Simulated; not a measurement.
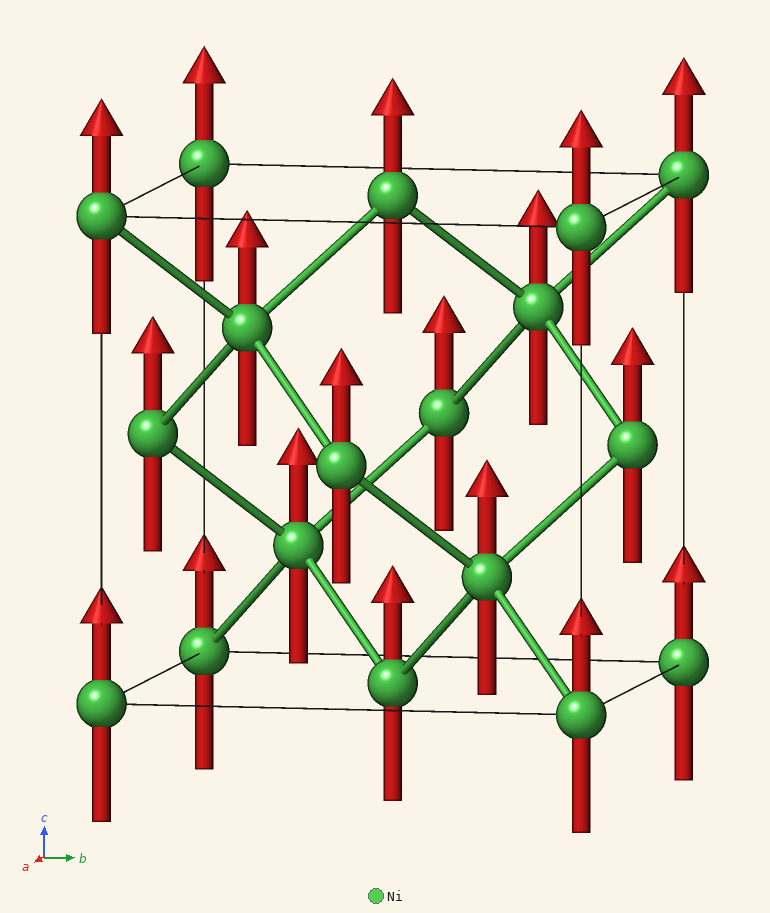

This ball-and-stick model is shown slightly off an axis. The frame is the simulation cell; atoms at its boundary are shown with their periodic copies. Arrows are the site magnetic moments above 0.25 μB; longer means larger, and red and blue are up and down (without spin-orbit coupling the axis itself is arbitrary).

This is the state reached for Ni. Level of theory: DFT PBEsol, scalar-relativistic, plane waves, PAW. Settings were a basis cut at 420 eV, the zone sampled with 6×6×6 points, Gaussian smearing of 0.1 eV, collinear spins.

Q: Classify the order and state the moments.

A: Ferromagnetic (within this cell). Site moments: 8 Ni +0.8 μB. The net spin moment of the whole cell is 6.5 μB, including what lies between the atoms and on sites without an arrow.

Starting structure: a structure listed in the Materials Project, with elements exchanged, so it need not be a known form of the compound. This is the structure after a relaxation with the program, DFT PBEsol, scalar-relativistic, plane waves, PAW.

Timing: the PBEsol cell relaxation behind this (8 atoms in its input) needed 62 s of wall time on one thread of Intel Xeon 6975P-C (Granite Rapids), with a peak memory of 0.71 GiB. The host was shared, so the time is rough. The program was a development build.
